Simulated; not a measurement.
Given this structure:

```
CELL_PARAMETERS angstrom
3.88767 0.00000 0.00000
-1.94384 3.36682 0.00000
0.00000 0.00000 6.38208
ATOMIC_POSITIONS crystal
Al 0.66667 0.33333 0.50006
Al 0.33333 0.66667 0.00006
P 0.66667 0.33333 0.87494
P 0.33333 0.66667 0.37494
```

Q: Summarise the structure in words.

A: The material is AlP. Its lattice is primitive hexagonal, its space group P6_3mc (No. 186). Prototype: wurtzite. In the cell are 2 Al, 2 P, which makes 2 formula units. Around each Al lie four P in a tetrahedral arrangement at 2.38 to 2.39 Å. Each P has four Al in a tetrahedral arrangement at 2.38 to 2.39 Å. The bonds build a three-dimensional framework.

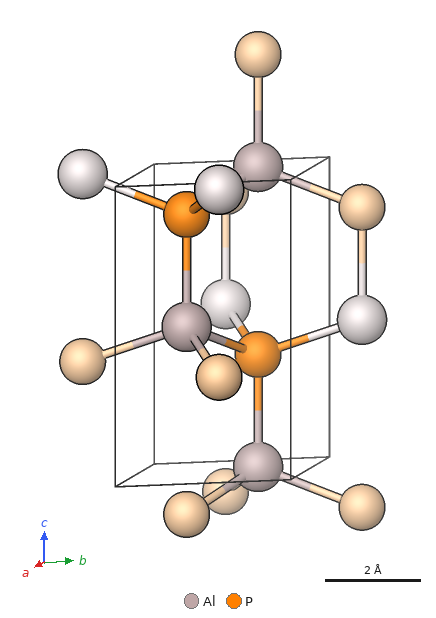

Figure: ball-and-stick view slightly off an axis. Lines trace the edges of the conventional unit cell. Periodic images bonded to atoms of the box are shown as well, in fainter colours.

It goes back to a structure listed in the Materials Project, with elements exchanged, so it need not be a known form of the compound. What is shown is the relaxed result from DFT PBE, scalar-relativistic, plane waves, PAW.

A run of the PBE cell relaxation behind this (4 atoms in its input) needed 23 s of wall time on one thread of AMD EPYC 7R43 (Zen 3), with a peak memory of 0.44 GiB. The command was `dft run input.yaml --threads 1 --pin off --max-ram 2560MiB --backend cpu --events-out ev --progress --plain --runs-dir out`. The host was shared, so the time is rough. The program was a development build.
